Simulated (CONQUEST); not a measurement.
## Energy of Cu along an even scaling of the cell

System: Cu (2 atoms in the cell).
Method: Kohn-Sham DFT of a periodic cell, PBE, PseudoDojo NC PBE, no spin polarisation (CONQUEST 1.3).

The 7 runs differ only in the geometry, by an even scaling of the cell at fixed fractional positions. The structure derives from an entry of the Crystallography Open Database.

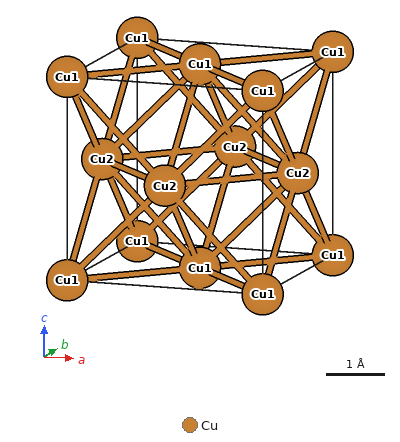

Figure 1. The structure of run 4 (ball-and-stick view of the cell 2 times as large as that of the calculation, set on its symmetry axes, seen slightly off an axis; atoms are numbered from 1 in the order of the input).

### Input of run 4
```
IO.Title Cu
IO.Coordinates coords.dat
IO.FractionalAtomicCoords T
IO.Iprint 2
IO.Iprint_init 1
General.NumberOfSpecies 1
General.PseudopotentialType hamann
AtomMove.TypeOfRun static
AtomMove.FullStress T
Grid.PointsAlongX 32
Grid.PointsAlongY 32
Grid.PointsAlongZ 40
DM.SolutionMethod diagon
Diag.MPMesh T
Diag.GammaCentred T
Diag.MPMeshX 9
Diag.MPMeshY 9
Diag.MPMeshZ 6
Diag.kT 0.00183747
minE.SCTolerance 1e-6
SC.MaxIters 100
IO.AtomChargeOutput T
%block ChemicalSpeciesLabel
1 63.550 Cu
%endblock
```

Command:
```bash
Conquest
```

Lattice vectors (Å) and fractional positions of run 4:
```
   2.556191    0.000000    0.000000
   0.000000    2.556191    0.000000
   0.000000    0.000000    3.615000
Cu  0.000000  0.000000  0.000000
Cu  0.500000  0.500000  0.500000
```

Run 2 has the same physical settings and fractional positions; its lattice vectors (Å) are:
```
   2.521644    0.000000    0.000000
   0.000000    2.521644    0.000000
   0.000000    0.000000    3.566143
```

### Results, with one run withheld

```tsv
run	volume per atom (Å³)	free energy per atom, from the lowest run given (meV)	pressure (GPa)
1	11.102	27.93	11.82
2	11.338	?	?
3	11.574	4.55	5.18
4	11.810	0.00	0.99
5	12.047	0.78	−1.57
6	12.283	4.08	−3.26
7	12.519	10.38	−5.45
```

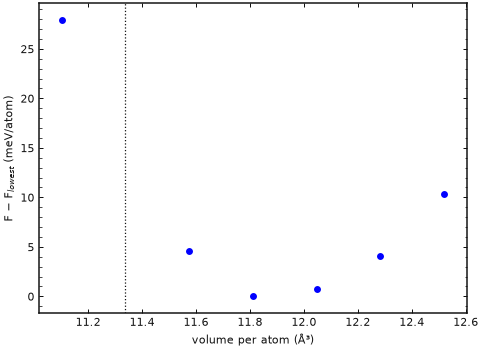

Figure 2. Free energy per atom of the runs given; the dotted line marks run 2.

Fit the runs given and predict run 2.

A cubic polynomial in V^(−2/3) (the Birch–Murnaghan form), fitted to the 6 runs given, misses them by at most 0.39 meV per atom. With x = V^(−2/3) − 0.19214 Å⁻², it reads F = 0.058621 + 277.75 x + 2.9792e+05 x² + 3.4906e+06 x³ (meV per atom). At run 2 it gives 13.21 meV per atom, and the run itself gives 14.02. The slope of the fit gives a pressure −dF/dV of 7.90 GPa there, and the run prints 7.54 GPa. The two needn't agree exactly: the fit is approximate, and the printed stress carries an error of its own. The fit has its minimum at 11.917 Å³ per atom, where V d²F/dV² gives 129 GPa: the bulk modulus at this level, since symmetry fixes the shape and the positions.

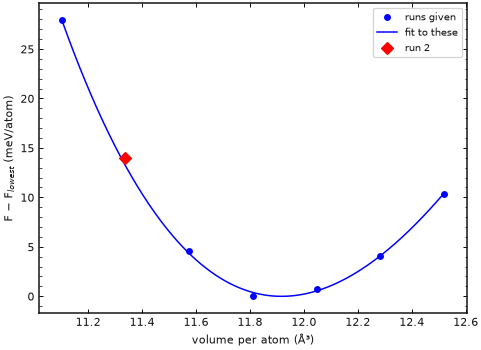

Figure 3. The fit and the withheld run.

### Some lines of the output (run 2)
```
[...]
          DFT Total Energy                 :      -379.053920888408413 Ha
          Free Energy (E-TS)               :      -379.212588527763103 Ha
          DFT Total Energy                 :      -379.177818490010509 Ha
          Free Energy (E-TS)               :      -379.199252185262651 Ha
          DFT Total Energy                 :      -379.198811813792759 Ha
          Free Energy (E-TS)               :      -379.199166801643855 Ha
          DFT Total Energy                 :      -379.198855620017127 Ha
          Free Energy (E-TS)               :      -379.199141948328133 Ha
          DFT Total Energy                 :      -379.198902162178342 Ha
          Free Energy (E-TS)               :      -379.199141916969438 Ha
          DFT Total Energy                 :      -379.198902196154506 Ha
      | Free Energy as E-TS      =      -379.199141916969438 Ha
      |* DFT total energy        =      -379.198902196154506 Ha
    force: Average pressure:      7.54120546 GPa
```

Notes: With a small basis of atomic orbitals these values can differ much from converged plane-wave results.

Run times: 7 timed runs behind this (PBE equation of state) took 66 to 79 s of wall time each (median 77 s), on one thread of Intel Xeon Platinum 8488C (Sapphire Rapids). The hosts were shared with other jobs.
